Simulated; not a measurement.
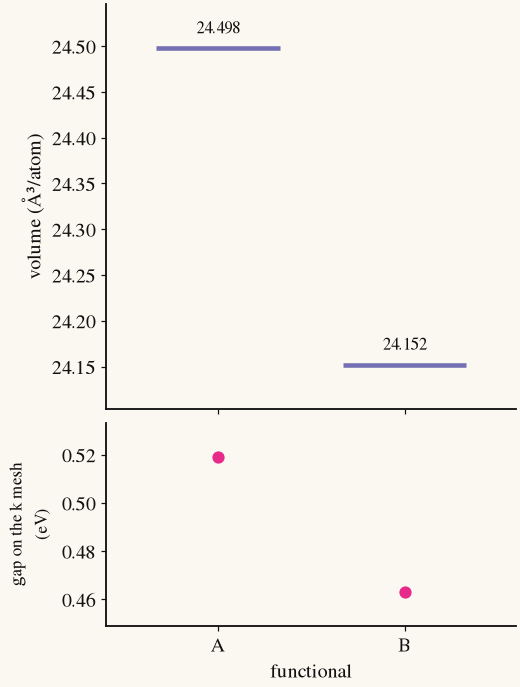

The picture above shows the volume by functional, with the gap on the k mesh below, for Se, space group P3_121 (No. 152). The labels are replaced by letters. In alphabetical order the cases are: PBE+D3(BJ); PBEsol.

The cell holds 3 atoms.

Method: volume and cell lengths of one structure relaxed by several density functionals; plane waves with PAW datasets, Γ-centred k mesh. All runs: no spin polarisation.

occupations Gaussian; smearing width 0.02 eV.

The space group named is that of the starting cell.

Q: Which letter stands for which functional?

A: A: PBE+D3(BJ) (24.5 Å³/atom); B: PBEsol (24.2 Å³/atom).

Keep in mind: a crossing between the sampled k points may be missed.

Timing: of two of the runs behind this (inputs of 3 atoms), the shorter took 58 s of wall time and the longer 87 s, on one thread of AMD EPYC 7R43 (Zen 3). The hosts were shared with other jobs. The program was a development build.
